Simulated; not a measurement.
# Run report: Hf2S, geometry relaxation

Hf2S (P6₃/mmc, 6 atoms in the cell), computed with DFT PBEsol, scalar-relativistic, plane waves, PAW, no spin polarisation.

The structure derives from a Materials Project entry. It belongs to a series of runs on one base structure; here: relaxed under PBEsol. Figures and captions count atoms from 1; the log counts them from 0 in places.

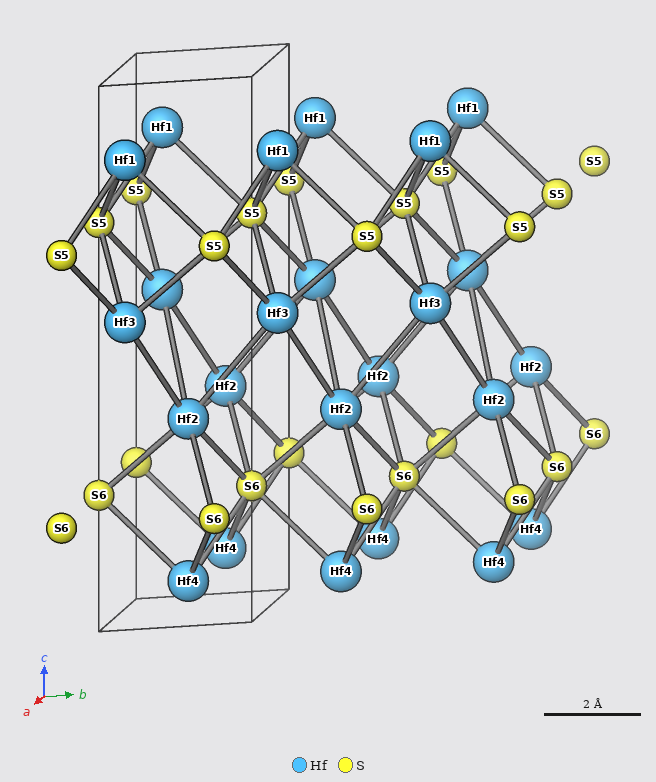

Figure 1. The starting structure (ball-and-stick view of the cell of the calculation, repeated 2 × 3 × 1, seen slightly off an axis; atoms are numbered from 1 in the order of the input). An atom can appear more than once, as a periodic image. Near neighbours in the periodic cell (some may lie outside the picture): Hf has 3 Hf at 3.06 Å and 3 S at 2.60 Å; S has 6 Hf at 2.60 Å.

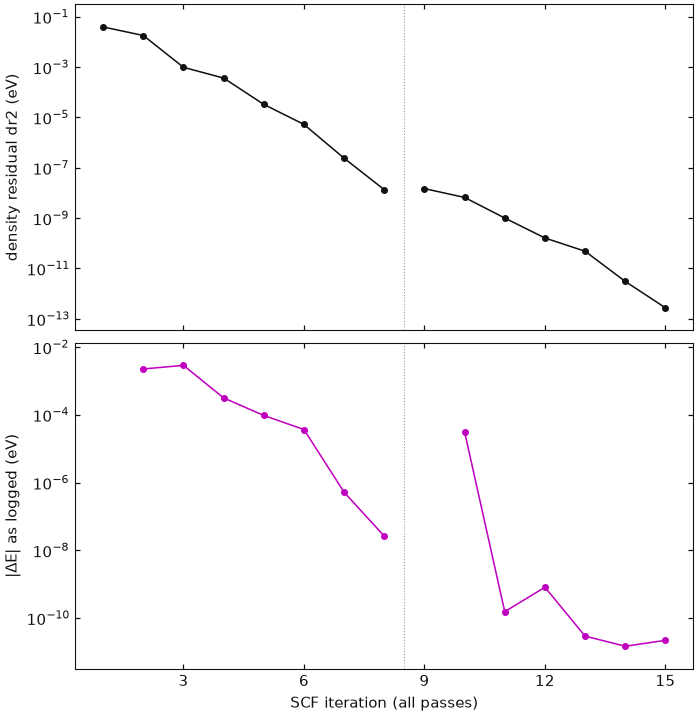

Figure 2. Convergence of the self-consistent field: density residual dr2 and size of the energy change against the SCF iteration. The dotted lines part the SCF passes of the relaxation: geometry steps, rejected trials and re-solves on a re-selected basis. The passes take 8 and 7 iterations.

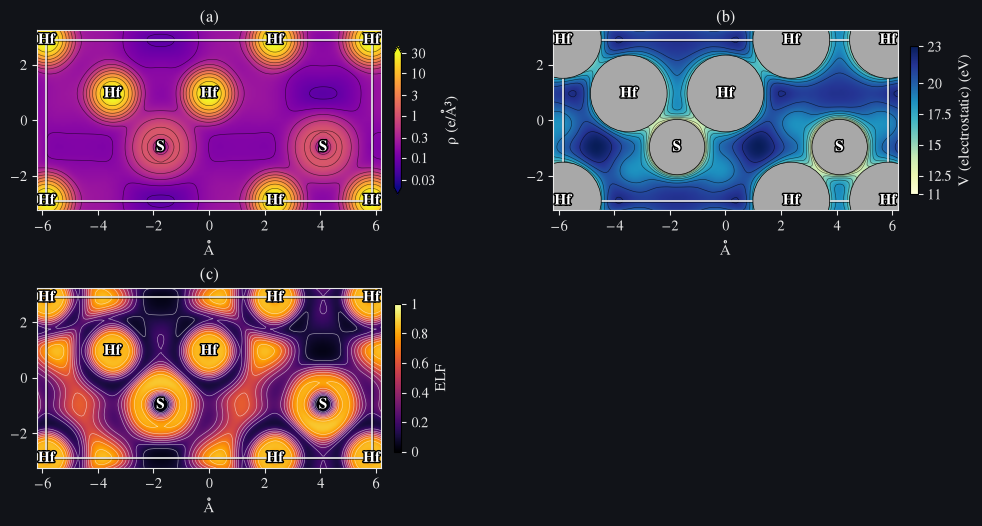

Figure 3. (a) valence electron density; (b) electrostatic potential (local pseudopotential plus Hartree) felt by an electron; (c) ELF on the (110) plane of the conventional cell. Grey discs, where drawn, cover atomic cores. Atoms in the plane: Hf and S. Hf–S (2.60 Å): ρ at the midpoint is about 0.38 e/Å³; the ELF is about 0.30 at the midpoint; no shared pair; the contact is polar. Hf–Hf (3.06 Å): ρ is about 0.21 e/Å³ halfway; the ELF is about 0.25 at the midpoint (no localised pair between them). Away from the nuclei the density in this plane falls to 0.07 e/Å³ at its lowest.  The strong features right at Hf lie inside the PAW spheres (semicore, d or f shells) and say nothing about bonding. Outside the cores the potential energy rises away from the atoms and is highest about 2.2 Å from the nearest atoms; outside the discs it spans about 12 eV, and its zero is arbitrary. The plotted fields are those of the smooth pseudo-waves, so they aren't physical inside the PAW spheres.

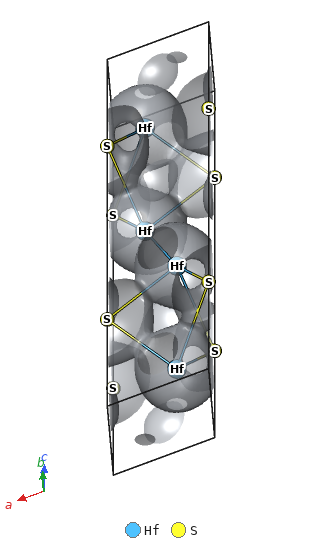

Figure 4. Isosurface of the valence charge density (pseudo) at 0.3 e/Å³ (grey), seen at an oblique angle. Sticks mark near contacts. The outline is the cell set on symmetry axes. At this value the density is joined into sheets; it holds about 90 % of the electrons treated as valence (semicore included). It is pinched off along the Hf–Hf (3.06 Å) contacts. On the grid the lowest density along these lines, outside the cores, is 0.37 e/Å³ (Hf–S, 2.60 Å) and 0.21 e/Å³ (Hf–Hf, 3.06 Å).

These pictures come from the run below.

### The input
```yaml
crystal:
  lattice:
    - [3.3401672231, 0.0, 0.0]
    - [-1.6700836116, 2.8926696681, 0.0]
    - [0.0, 0.0, 11.709147181]
  atoms:
    - { symbol: Hf, position: [0.6666666667, 0.3333333333, 0.8987137188] }
    - { symbol: Hf, position: [0.3333333333, 0.6666666667, 0.3987137188] }
    - { symbol: Hf, position: [0.6666666667, 0.3333333333, 0.6012862812] }
    - { symbol: Hf, position: [0.3333333333, 0.6666666667, 0.1012862812] }
    - { symbol: S, position: [0.0, 0.0, 0.75] }
    - { symbol: S, position: [0.0, 0.0, 0.25] }
basis:
  ecutwfc: 420
kpoints:
  mp_grid: { grid: [12, 12, 4] }
hamiltonian:
  xc: pbesol
scf:
  occupations: { method: fermi_dirac, width: 0.15 }
output:
  forces: true
  stress: true
  eigenvalues: true
  write_density: true
  write_potential: true
  elf: true
  volumetric_format: npy
relax:
  adjacent_minimum: "off"
  f_tol: 0.001
  max_steps: 60
  cell: { stress_tol: 0.01 }
```

Run as:
```bash
dft run input.yaml --threads 2 --pin off --max-ram 6144MiB --backend cpu --events-out ev --progress --plain --runs-dir out
```

### Log
```
band count auto-derived: 71 (N_el = 116.0; filled up to band 58; 70 by the electrons, moments and atoms)
Engine: dft, x86_64-unknown-linux-gnu
Pseudopotentials: kind: paw
Pseudopotential: Hf, paw, valence charge 26, recommended cutoff 420 eV (normal), Hf.paw
Pseudopotential: S, paw, valence charge 6, recommended cutoff 420 eV (normal), S.paw
Functional definition: PBEsol
  exchange = pbesol_x
  correlation = pbesol_c
Crystal: 6 atoms, lattice volume = 113.134 Å³
Basis set: ecut = 420 eV, 2259 PW (Γ), exchange–correlation on 48×48×160 points (8 copies of the dense FFT grid, shifted against one another)
Bands: 71, of which v1, the nominal top of the filled ones, is band 58 counted from 1 (57 counted from 0)
Symmetry: 24 space group operations
Space group: P63/mmc (ITA 194), of the structure as read, at distance tolerance 4.8e-5 Å
k-points: 57 of 576
Non-local potential: Hf, projectors of the file, l = 0: 3, l = 1: 2, l = 2: 2, l = 3: 3
Non-local potential: S, projectors of the file, l = 0: 2, l = 1: 2, l = 2: 2
PAW form: soft (Blöchl's): semilocal exchange-correlation on the pseudo side does not see the compensation charge
PAW frozen core: Hf, regenerated for the run's functional, and the local potential with it (the file was generated under x = pbe(κ = 0.804, μ = 0.2195149727645171), c = pbe(β = 0.06672455060314922))
PAW frozen core: S, regenerated for the run's functional, and the local potential with it (the file was generated under x = pbe(κ = 0.804, μ = 0.2195149727645171), c = pbe(β = 0.06672455060314922))
PAW one-centre angular grid: Hf, 590 points (default); XC on 64 Gauss nodes
PAW one-centre angular grid: S, 110 points (default); XC on 64 Gauss nodes
Initial density: superposition of atomic densities (neutral atoms: chi_scale 0, normalization atom), corrected by the library's trained network
Initial wavefunctions: pseudopotential atomic-orbital guess
Functional: x = pbesol(κ = 0.804, μ = 0.12345679012345678), c = pbesol(β = 0.046)
SCF iter   1: F=—  HF=-64168.636734 eV  |F-HF|=—  |Δ(HF+E_count)|=         —  Δρ=4.80e-3  dr2=3.94e-2  ethr=1.77e-3  ⟨swp⟩=5.0  Hψ=13156  notcnv=0
preconditioner: auto → Kerker (q_TF=auto, 2.740 Å⁻¹)  [metal: Δε(μ)=0.009 eV  Ē_g=17.248 eV  σ=0.150 eV  W_gap=0.02  n_scr=52 (ndim 8)  ℏωp=36.3 eV  f_vac=0.000  D(μ)=2.59/eV (n_scr^D=6)]
SCF iter   2: F=—  HF=-64168.634473 eV  |F-HF|=—  |Δ(HF+E_count)|=   2.26e-3  Δρ=3.03e-3  dr2=1.80e-2  ethr=3.40e-5  ⟨swp⟩=1.9  Hψ=4804  notcnv=0
SCF iter   3: F=—  HF=-64168.631595 eV  |F-HF|=—  |Δ(HF+E_count)|=   2.88e-3  Δρ=6.41e-4  dr2=9.80e-4  ethr=1.55e-5  ⟨swp⟩=2.0  Hψ=6183  notcnv=0
SCF iter   4: F=—  HF=-64168.631280 eV  |F-HF|=—  |Δ(HF+E_count)|=   3.15e-4  Δρ=4.30e-4  dr2=3.66e-4  ethr=8.45e-7  ⟨swp⟩=2.0  Hψ=6380  notcnv=0
SCF iter   5: F=—  HF=-64168.631184 eV  |F-HF|=—  |Δ(HF+E_count)|=   9.56e-5  Δρ=1.62e-4  dr2=3.30e-5  ethr=3.16e-7  ⟨swp⟩=2.0  Hψ=6426  notcnv=0
SCF iter   6: F=—  HF=-64168.631221 eV  |F-HF|=—  |Δ(HF+E_count)|=   3.67e-5  Δρ=5.25e-5  dr2=5.28e-6  ethr=2.85e-8  ⟨swp⟩=2.1  Hψ=4593  notcnv=0
SCF iter   7: F=—  HF=-64168.631221 eV  |F-HF|=—  |Δ(HF+E_count)|=   5.16e-7  Δρ=1.09e-5  dr2=2.40e-7  ethr=4.56e-9  ⟨swp⟩=2.0  Hψ=6358  notcnv=0
SCF iter   8: F=-64168.631221 eV  HF=-64168.631221 eV  |F-HF|=8.00e-9  |Δ(HF+E_count)|=   2.61e-8  Δρ=2.56e-6  dr2=1.35e-8  ethr=8.62e-11  ⟨swp⟩=10.2  Hψ=27835  notcnv=0
SCF 1 converged in 8 iterations: F = -64168.631221 eV  dr2 = 1.35e-8
  greatest PAW one-centre occupation: 0.998 electrons in one spin orbital (limit 2), on the Hf atom at site 2 (counted from 0), in its partial waves of l = 3
relax step   1: F+E_penalty+E_count = -64168.63122053 eV  Δ(F+E_penalty+E_count) = +0.000e0 eV  max|allowed force component| = 2.611e-4 eV/Å  Δτ_max = 0.0000 Å  P = +0.000 GPa  Ω = 113.134 Å³  (8 SCF iters, dr2 threshold 1.00e-7 eV, accepted)
Initial density: handed on by an earlier stage of this run
Initial wavefunctions: pseudopotential atomic-orbital guess (no wavefunctions were taken with the density)
iter 1 solved again at ethr=9.51e-8 eV; its pass at ethr=3.10e-3 eV (dr2=1.10e-4 eV) is discarded
SCF iter   1: F=—  HF=-64168.631189 eV  |F-HF|=—  |Δ(HF+E_count)|=         —  Δρ=2.66e-6  dr2=1.49e-8  ethr=9.51e-8  ⟨swp⟩=3.0  Hψ=23846  notcnv=0
eigensolver tolerance schedule: the retry pair's looser diagonalisation over-reported the residual by 7415.47 of it (diagonalisation noise at 0.29 of the residual, at the tolerance the schedule requests for it); recorded, not acted on — ethr = c·dr2/N_el stays at c = 1.0e-1
preconditioner: auto → Kerker (q_TF=auto, 2.740 Å⁻¹)  [metal: Δε(μ)=0.030 eV  Ē_g=17.255 eV  σ=0.150 eV  W_gap=0.05  n_scr=52 (ndim 8)  ℏωp=36.3 eV  f_vac=0.000  D(μ)=2.63/eV (n_scr^D=6)]
SCF iter   2: F=—  HF=-64168.631221 eV  |F-HF|=—  |Δ(HF+E_count)|=   3.12e-5  Δρ=1.78e-6  dr2=6.64e-9  ethr=1.28e-11  ⟨swp⟩=3.4  Hψ=10566  notcnv=0
SCF iter   3: F=—  HF=-64168.631221 eV  |F-HF|=—  |Δ(HF+E_count)|=  1.53e-10  Δρ=6.51e-7  dr2=1.01e-9  ethr=5.72e-12  ⟨swp⟩=2.0  Hψ=6343  notcnv=0
SCF iter   4: F=—  HF=-64168.631221 eV  |F-HF|=—  |Δ(HF+E_count)|=  8.08e-10  Δρ=3.55e-7  dr2=1.63e-10  ethr=1.00e-12  ⟨swp⟩=2.0  Hψ=7370  notcnv=0
SCF iter   5: F=—  HF=-64168.631221 eV  |F-HF|=—  |Δ(HF+E_count)|=  2.91e-11  Δρ=1.86e-7  dr2=4.85e-11  ethr=1.00e-12  ⟨swp⟩=1.0  Hψ=4047  notcnv=0
SCF iter   6: F=—  HF=-64168.631221 eV  |F-HF|=—  |Δ(HF+E_count)|=  1.46e-11  Δρ=4.78e-8  dr2=3.07e-12  ethr=1.00e-12  ⟨swp⟩=1.0  Hψ=4047  notcnv=0
SCF iter   7: F=-64168.631221 eV  HF=-64168.631221 eV  |F-HF|=7.28e-12  |Δ(HF+E_count)|=  2.18e-11  Δρ=1.69e-8  dr2=2.75e-13  ethr=1.00e-12  ⟨swp⟩=5.1  Hψ=16570  notcnv=0
SCF 2 converged in 7 iterations: F = -64168.631221 eV  dr2 = 2.75e-13
relax step   2: F+E_penalty+E_count = -64168.63122053 eV  Δ(F+E_penalty+E_count) = -6.301e-9 eV  max|allowed force component| = 1.301e-4 eV/Å  Δτ_max = 0.0000 Å  P = +0.000 GPa  Ω = 113.134 Å³  stress off target by 1.02e-3 GPa  SCF on the basis re-selected at this cell (its energy is not comparable with the rows above)  (7 SCF iters)
basis re-selected at this cell: Δ(F+E_penalty+E_count) = -6.301e-9 eV, ΔP = -0.000 GPa vs the last step (what re-selecting the basis moved, of the pressure what is left beyond the Pulay correction that the steps carried, after the strain that the cell walked since its last selection, with what the two solves' SCF thresholds leave and, on support functions, any second-order correction that the steps lacked; it is no measure of the basis error at this ecutwfc). This SCF's stress stands 1.02e-3 GPa from its target on what of the cell is left free (relax.cell.stress_tol is 1.00e-2 GPa) and its largest allowed force component is 1.30e-4 eV/Å (relax.f_tol is 1.00e-3 eV/Å): within both
SCF converged after 7 iterations
Free energy (F): -64168.631221 eV
Harris-Foulkes:  -64168.631221 eV  (|F-HF|=7.28e-12)
Internal energy: -64168.427955 eV  (E = F + TS)
E sigma→0 (E₀):  -64168.529588 eV
Entropy (-TS):   -0.203265 eV (-33.878 meV/atom)
Fermi energy:    18.681524 eV
--- Per-component energies (eV) ---
  E_band       = 118.847506
  E_kinetic    = 1916.306991
  E_local      = -22008.645349  (includes V_loc(G=0)·N_el)
  E_nonlocal   = -4898.451384
  E_hartree    = 10341.620469
  E_xc         = -1386.834987
  E_vxc        = -1243.766185  (∫ρ·V_xc dr)
  E_paw        = -28396.502760  (= ΣΔE_a)
  E_vpaw       = 5670.162568  (= ΣTr[D̂ρ^β])
  E_aug_tail   = -0.000002  (compensation charges beyond the density's cutoff)
  E_ewald      = -19741.049197
  E_core_change = 5.128265  (= ΣΔE_core)
  E_smearing   = -0.203265  (= −TS)
  E_closure    = -0.000000  (closes the sum)
  Σ components = -64168.631221   (vs F -64168.631221, Δ=0.00e0)
--- Forces (eV/Å), atoms counted from 1 ---
  atom   1  Hf    -0.00000000     0.00000000     0.00013006
  atom   2  Hf     0.00000000    -0.00000000     0.00013006
  atom   3  Hf    -0.00000000     0.00000000    -0.00013006
  atom   4  Hf     0.00000000    -0.00000000    -0.00013006
  atom   5  S     -0.00000000    -0.00000000    -0.00000000
  atom   6  S      0.00000000     0.00000000     0.00000000
  max |Σ_I F_I| component: 1.50e-17 eV/Å
--- Stress (GPa, compression-positive) ---
       -0.000110      -0.000000       0.000000
       -0.000000      -0.000110      -0.000000
        0.000000      -0.000000       0.001017
  P = ⅓ Tr σ = 0.0003 GPa (0.003 kbar)
--- Band table (eV; the first three rows and the last of 57) ---
  k-point 0: bands = ["-43.3681", "-43.3647", "-43.3213", "-43.3179", "-12.4439", "-12.3130", "-11.9823", "-11.8769", "-11.8769", "-11.8666", "-11.8666", "-11.8387", "-11.7799", "-11.7799", "-11.7694", "-11.7694", "3.2495", "3.3783", "6.6560", "6.6600", "6.6600", "6.6695", "6.6720", "6.6720", "6.6731", "6.6731", "6.6783", "6.6783", "6.6820", "6.6821", "6.6952", "6.6998", "6.7021", "6.7062", "6.7062", "6.7068", "6.7068", "6.7074", "6.7132", "6.7132", "6.7209", "6.7209", "6.7464", "6.7465", "6.7499", "6.7500", "10.7642", "11.6941", "14.1591", "15.3125", "15.3125", "15.5037", "15.5037", "15.6219", "17.1904", "18.6136", "18.6572", "19.2151", "19.2151", "19.2952", "19.2952", "19.5884", "19.5884", "20.6293", "20.6293", "21.2654", "21.6945", "21.6945", "22.0063", "22.0063", "22.0281"]
  k-point 1: bands = ["-43.3677", "-43.3653", "-43.3208", "-43.3184", "-12.4289", "-12.3384", "-11.9550", "-11.8755", "-11.8755", "-11.8683", "-11.8683", "-11.8556", "-11.7782", "-11.7782", "-11.7708", "-11.7708", "3.2679", "3.3589", "6.6572", "6.6613", "6.6613", "6.6660", "6.6695", "6.6695", "6.6740", "6.6740", "6.6775", "6.6775", "6.6830", "6.6845", "6.6931", "6.6978", "6.7047", "6.7076", "6.7076", "6.7079", "6.7081", "6.7081", "6.7131", "6.7131", "6.7194", "6.7194", "6.7464", "6.7465", "6.7500", "6.7500", "10.8711", "11.5125", "14.4073", "15.3387", "15.3387", "15.4233", "15.4738", "15.4738", "17.2850", "18.0254", "19.1484", "19.1484", "19.2348", "19.2348", "19.3551", "19.8472", "19.8472", "20.6921", "20.6921", "20.8379", "21.3501", "21.3501", "21.8015", "21.8015", "22.4571"]
  k-point 2: bands = ["-43.3665", "-43.3665", "-43.3195", "-43.3195", "-12.3883", "-12.3883", "-11.9007", "-11.9007", "-11.8720", "-11.8720", "-11.8720", "-11.8720", "-11.7744", "-11.7744", "-11.7744", "-11.7744", "3.3129", "3.3129", "6.6607", "6.6607", "6.6650", "6.6650", "6.6650", "6.6650", "6.6757", "6.6757", "6.6757", "6.6757", "6.6850", "6.6850", "6.6939", "6.6939", "6.7074", "6.7074", "6.7090", "6.7090", "6.7090", "6.7090", "6.7155", "6.7155", "6.7155", "6.7155", "6.7464", "6.7464", "6.7500", "6.7500", "11.1586", "11.1586", "14.9361", "14.9361", "15.4044", "15.4044", "15.4044", "15.4044", "17.5672", "17.5672", "19.1472", "19.1472", "19.1472", "19.1472", "20.1202", "20.1202", "20.3579", "20.3579", "20.3579", "20.3579", "21.4102", "21.4102", "21.4102", "21.4102", "23.1297"]
  k-point 56: bands = ["-43.3217", "-43.3217", "-43.3185", "-43.3185", "-12.2591", "-12.2591", "-12.2193", "-12.2193", "-12.2035", "-12.2035", "-12.0143", "-12.0143", "-11.9367", "-11.9367", "-11.8860", "-11.8860", "4.5953", "4.5953", "6.6711", "6.6711", "6.6803", "6.6803", "6.6822", "6.6822", "6.6835", "6.6835", "6.6895", "6.6895", "6.6923", "6.6923", "6.6984", "6.6984", "6.6984", "6.6984", "6.7022", "6.7022", "6.7111", "6.7111", "6.7152", "6.7152", "6.7335", "6.7335", "6.7336", "6.7336", "6.7632", "6.7632", "12.1556", "12.1556", "12.3866", "12.3866", "13.1079", "13.1079", "17.0261", "17.0261", "17.5014", "17.5014", "17.9846", "17.9846", "18.8797", "18.8797", "20.9308", "20.9308", "21.5914", "21.5914", "22.0992", "22.0992", "22.8034", "22.8034", "22.9955", "22.9955", "24.6013"]
--- Relaxed structure (1 steps of the walk, 1 accepted, 1 SCFs on fresh bases) ---
  F+E_penalty+E_count = -64168.63122053 eV   max|allowed force component| = 1.301e-4 eV/Å   (the final SCF, on the basis selected at the relaxed cell)
  cell:  # Å, volume = 113.1338 Å³
    - [3.3401672231042006, 2.886755978231517e-11, 0.0]
    - [-1.6700836115771003, 2.892669668081928, 0.0]
    - [0.0, 0.0, 11.709147181]
  atoms:
    - { symbol: Hf, position: [0.6666666666666665, 0.3333333333333333, 0.8987137188000001] }
    - { symbol: Hf, position: [0.3333333333333333, 0.6666666666666666, 0.39871371880000006] }
    - { symbol: Hf, position: [0.6666666666666665, 0.3333333333333333, 0.6012862812000002] }
    - { symbol: Hf, position: [0.3333333333333333, 0.6666666666666666, 0.10128628120000001] }
    - { symbol: S, position: [0.0, 0.0, 0.7500000000000001] }
    - { symbol: S, position: [0.0, 0.0, 0.25000000000000006] }
```

### Trajectory as extended XYZ (Å, eV, eV/Å), 2 frames, from step=1 to step=2
```
6
Lattice="3.3402 0.0000 0.0000 -1.6701 2.8927 0.0000 0.0000 0.0000 11.7091" Properties=species:S:1:pos:R:3:forces:R:3 step=1 energy=-64168.63122 pressure_GPa=0.00
Hf    1.6701    0.9642   10.5232    0.0000   0.0000   0.0003
Hf    0.0000    1.9284    4.6686    0.0000   0.0000   0.0003
Hf    1.6701    0.9642    7.0405    0.0000   0.0000  -0.0003
Hf    0.0000    1.9284    1.1860    0.0000   0.0000  -0.0003
S     0.0000    0.0000    8.7819    0.0000   0.0000   0.0000
S     0.0000    0.0000    2.9273    0.0000   0.0000   0.0000
6
Lattice="3.3402 0.0000 0.0000 -1.6701 2.8927 0.0000 0.0000 0.0000 11.7091" Properties=species:S:1:pos:R:3:forces:R:3 step=2 energy=-64168.63122 pressure_GPa=0.00
Hf    1.6701    0.9642   10.5232    0.0000   0.0000   0.0001
Hf    0.0000    1.9284    4.6686    0.0000   0.0000   0.0001
Hf    1.6701    0.9642    7.0405    0.0000   0.0000  -0.0001
Hf    0.0000    1.9284    1.1860    0.0000   0.0000  -0.0001
S     0.0000    0.0000    8.7819    0.0000   0.0000   0.0000
S     0.0000    0.0000    2.9273    0.0000   0.0000   0.0000
```

### Summary

```csv
quantity,value
outcome,converged
space group (tolerance 0.01 Å),P6₃/mmc (194)
electrons treated,116
free energy,−64168.6312 eV
Fermi energy,18.682 eV
gap on the k-point mesh,none (metallic)
pressure,0.00 GPa
final volume,113.13 Å³
largest force (length of the vector) at the end,under 0.001 eV/Å
final cell,"a = 3.340 Å, b = 3.340 Å, c = 11.709 Å, α = 90.00°, β = 90.00°, γ = 120.00°"
hardware,"2 threads of Intel Xeon (Granite Rapids), 32 GiB of memory available, shared host"
wall time,13 s (CPU time 25 s)
peak memory,0.71 GiB
```

### Notes

Results are sensitive to the k-point mesh. Spin–orbit coupling is left out, which matters for Hf.
